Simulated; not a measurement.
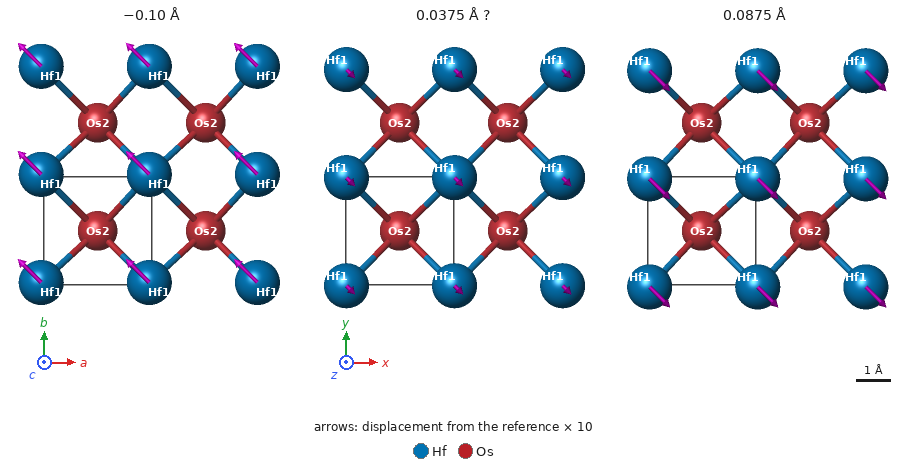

Energy scan for solid HfOs (Pm-3m), in which the whole Hf sublattice is shifted rigidly, along Cartesian [1 -1 0], all else fixed. The picture is a ball-and-stick view of the cell of the calculation, repeated 2 × 2 × 2 with one cell outlined, seen along the c axis. Purple arrows: displacements from the reference.

Level of theory: DFT PBEsol, scalar-relativistic, plane waves, PAW. Set-up: plane-wave cutoff 420 eV; k-point mesh 14 × 14 × 14; occupations gaussian; smearing width 0.15 eV; no spin polarisation. Energies (free energies at the smearing named) are counted from the cell as listed in its source, which wasn't relaxed.

```csv
displacement (Å),energy change (meV/cell)
−0.1000,39.2
−0.0500,9.8
0.0000,0.0
0.0125,0.6
0.0250,2.4
0.0375,?
0.0625,15.3
0.0750,22.0
0.0875,30.0
```

> Estimate the missing energy from the other rows, and compare with the calculation.

A straight line between the two neighbours gives 6.7 meV/cell. A cubic through the four nearest rows (0.0125, 0.0250, 0.0625, 0.0750) gives, with Lagrange weights, (−0.3000)(0.6) + (1.0000)(2.4) + (0.5000)(15.3) + (−0.2000)(22.0) = 5.5 meV/cell. The calculation gives 5.5 meV/cell, so the cubic is right to the digits shown and the straight line 1.2 meV/cell too high, as the curve bends upwards here.

The whole profile:

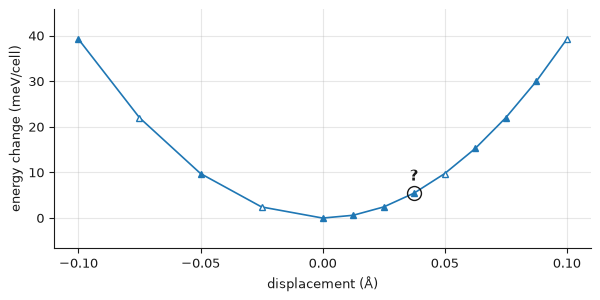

Cost: 9 of the runs behind this (PBEsol single point; inputs of 2 atoms) needed 4.8 to 59 s of wall time each (median 38 s), on one thread of Arm Neoverse V2. Launch command: `dft run input.yaml --threads 1 --pin off --max-ram 2560MiB --backend cpu --events-out ev --progress --plain --runs-dir out`. The hosts were shared, and the program was a development build.
